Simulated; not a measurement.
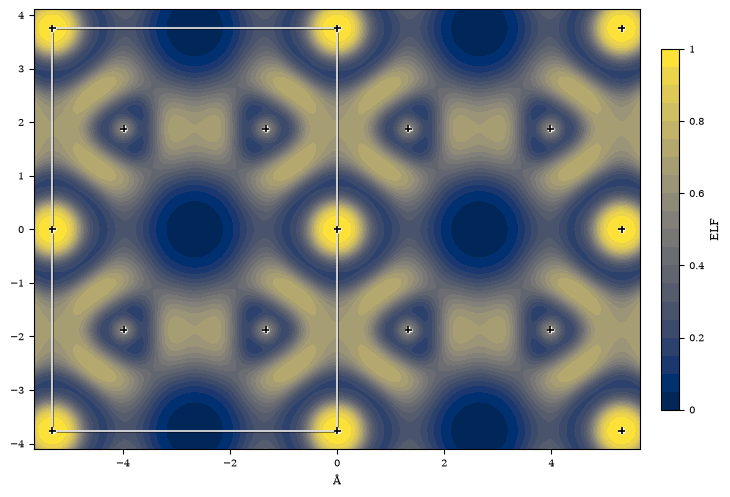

The ELF on a plane through atoms (crosses mark nuclei in the plane).

The calculation used DFT PBEsol, scalar-relativistic, plane waves, PAW.

Candidates:
A. W (slab), a = 3.15 Å, b = 3.15 Å, c = 23.31 Å, α = 90.00°, β = 90.00°, γ = 90.00°. Relaxed with some atoms or directions held in place (force components of up to 1.4 eV/Å remain).
B. W5N (slab), a = 3.15 Å, b = 3.15 Å, c = 25.31 Å, α = 90.00°, β = 90.00°, γ = 90.00°. Relaxed with some atoms or directions held in place (force components of up to 1.8 eV/Å remain); computed without spin polarisation.
C. CoSi2, a = 5.31 Å, b = 5.31 Å, c = 5.31 Å, α = 90.00°, β = 90.00°, γ = 90.00°. Space group Fm-3m; computed without spin polarisation.

Q: Which candidate gave the map?

A: Candidate C: CoSi2 on the (011) plane of the conventional cell, which holds Co and Si. Co–Si (2.30 Å): the ELF peaks at about 0.75 in the valence shell of Si, 0.9 Å from its nucleus, and is about 0.50 at the midpoint.

Time and hardware: 3 timed runs behind this (inputs of 3 to 6 atoms) took 44 to 73 s of wall time each, on 1 to 2 threads of AMD EPYC 7R43 (Zen 3) or Intel Xeon Platinum 8259CL (Skylake/Cascade Lake). The hosts were shared with other jobs. The program was a development build.
